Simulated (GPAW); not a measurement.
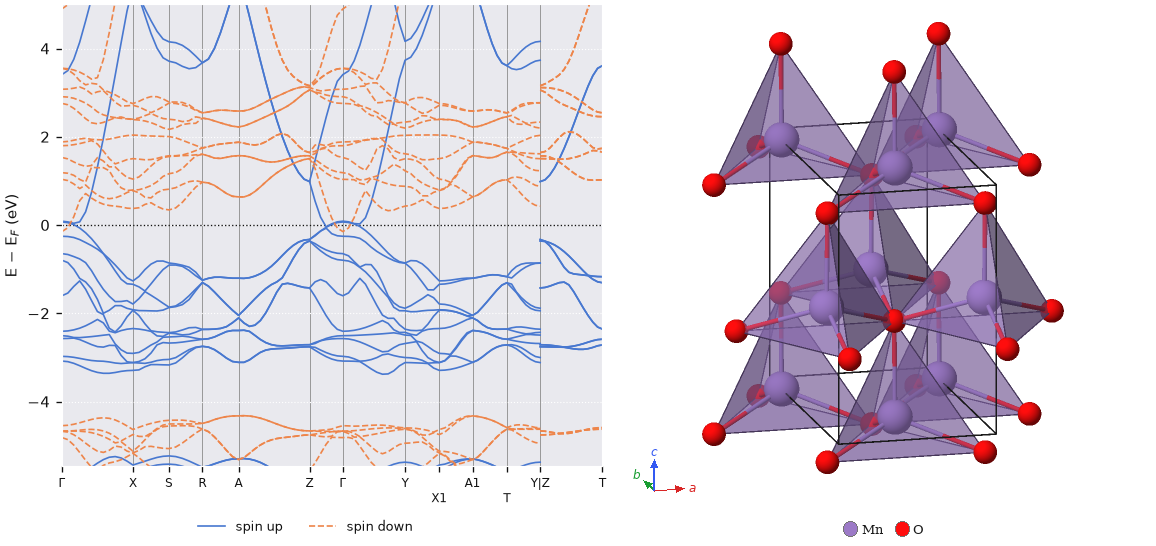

Write a caption that states what the plot shows.

Band structure of MnO, space group Cmc2_1, 4 atoms in the primitive cell (a = 3.41 Å, b = 3.41 Å, c = 5.47 Å, α = 90.00°, β = 90.00°, γ = 118.82°), beside the structure. Method: PBEsol, PAW data sets generated in the run's folder for this functional, collinear spin, ferromagnetic start, no spin-orbit coupling, 6×6×3 k mesh, 800 eV cutoff, Fermi-Dirac smearing of 0.05 eV (GPAW 26.7.0). Energies are counted from the Fermi level.

A metal: bands cross the Fermi level along this path. At X1 the nearest levels lie 1.26 eV below and 0.38 eV above the Fermi level.

The run ends ferromagnetic, with 9.98 μB a cell. The k mesh is coarse (spacing up to 0.38 Å⁻¹), so the values aren't converged. Semilocal functionals often make such compounds metallic where correlation or magnetic order opens a gap, which also shifts bond lengths. The magnetic state is the one that this start led to; another may lie lower. The cell is at −4 GPa in this functional. The cell comes from a database of computed structures, and whether it is the stable form of this composition wasn't checked. Bands are joined in order of energy, so crossings between the computed points show as kinks or gaps. In reduced coordinates of the cell that was run, X is (0.337, 0.337, 0), S is (0, 0.5, 0), R is (0, 0.5, 0.5), A is (0.337, 0.337, 0.5), Z is (0, 0, 0.5), Y is (−0.5, 0.5, 0), X1 is (−0.337, 0.663, 0), A1 is (−0.337, 0.663, 0.5) and T is (−0.5, 0.5, 0.5).

Run time: the PBEsol band structure behind this (4 atoms in its input) took 12 min of wall time on one thread of Arm Neoverse N1. The host was shared, so the time is rough.
